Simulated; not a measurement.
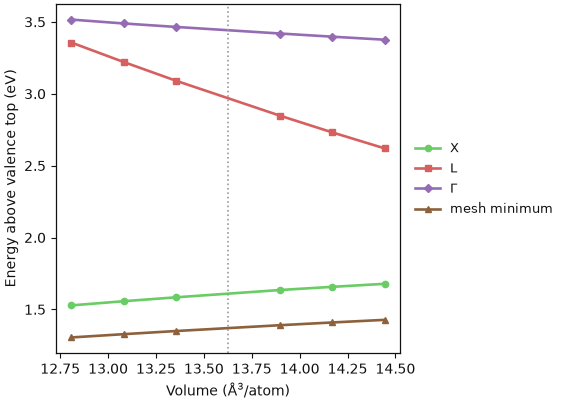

Lowest conduction level at each named k point, counted from the valence-band top at Γ, and the lowest one over the whole k mesh (the mesh minimum, which lies off these points). One run is left out (dotted line).

System: zincblende BAs, space group F-43m, 2 atoms in the primitive cell. The cell is scaled uniformly. Level of theory: r2SCAN, all-electron LAPW, no spin polarisation, no spin-orbit coupling, 10×10×10 k mesh, Fermi-Dirac smearing of 0.05 eV.

| volume | X (eV) | L (eV) | Γ (eV) | mesh minimum (eV) | pressure (GPa) |
| --- | --- | --- | --- | --- | --- |
| 12.81 Å³/atom | 1.53 | 3.36 | 3.52 | 1.31 | 10.7 |
| 13.08 Å³/atom | 1.56 | 3.22 | 3.49 | 1.33 | 7.0 |
| 13.35 Å³/atom | 1.58 | 3.09 | 3.46 | 1.35 | 3.7 |
| 13.90 Å³/atom | 1.64 | 2.85 | 3.42 | 1.39 | −2.1 |
| 14.17 Å³/atom | 1.66 | 2.73 | 3.40 | 1.41 | −4.5 |
| 14.44 Å³/atom | 1.68 | 2.62 | 3.38 | 1.43 | −6.8 |

Fill in the row for 13.63 Å³/atom.

Answer. Fits through the other points against the logarithm of the volume give 1.61 eV at X, 2.97 eV at L, 3.44 eV at Γ and 1.37 eV at the mesh minimum (straight lines). The run itself gives 1.61, 2.97, 3.44 and 1.37 eV, within 0.01 eV of the estimates.

What are the deformation potentials dE/d ln V?

Answer. Straight lines against ln V have slopes of +1.3 eV at X, −6.1 eV at L, −1.2 eV at Γ and +1.0 eV at the mesh minimum.

Spin-orbit coupling is left out, which matters for As. LDA, GGA and most meta-GGA functionals understate gaps.

Wall times with 2 atoms in the input: r2SCAN single point (5 runs), 15 to 17 s each on one thread of Arm Neoverse V1; r2SCAN band structure, 16 s on one thread of Arm Neoverse V2. Launch command: `dft run input.yaml --threads 1 --pin off --max-ram 3072MiB --backend cpu --events-out ev --progress --plain --runs-dir out`. Each time covers all that its run computed. The hosts were shared, so the times are rough. The program was a development build.
